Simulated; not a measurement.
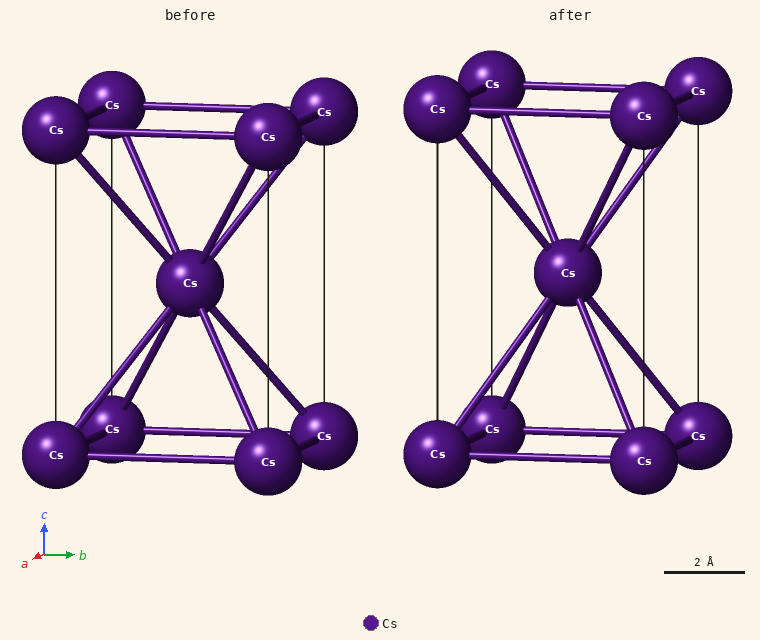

Left: a symmetric starting cell of Cs. Right: the same structure after one change, at the same scale. A ball-and-stick model of the conventional cell (2 times the calculation's cell), seen slightly off an axis. Lengths and directions refer to the drawn axes.

Method: DFT PBEsol, scalar-relativistic, plane waves, PAW. Settings: plane-wave cutoff 420 eV; k-point mesh 12 × 12 × 12; occupations gaussian; smearing width 0.1 eV; no spin polarisation.

Q: What distinguishes the right structure from the left one?

A: The cell is strained by +6.3 % along c and −2.7 % across it (volume +0.5 %), the atoms keeping their fractional coordinates. No relaxation follows. The starting cell wasn't computed here and needn't be at equilibrium, so the pressure needn't be due to the change alone.

Q: And its effect?

A: The pressure is −0.2 GPa (not all of it need come from the change, since the unchanged cell can be under pressure at this level too). All forces vanish by symmetry. Some distances before and after: Cs–Cs 5.500 → 5.350 Å, Cs–Cs 5.649 → 5.768 Å. The space group stays I4/mmm (No. 139).

Timing: the PBEsol single point behind this took 4.7 s on one thread (processor not recorded). Launch command: `dft run input.yaml --threads 1 --pin off --max-ram 1331MiB --backend cpu --events-out ev --progress --plain --runs-dir out`. The program was a development build.
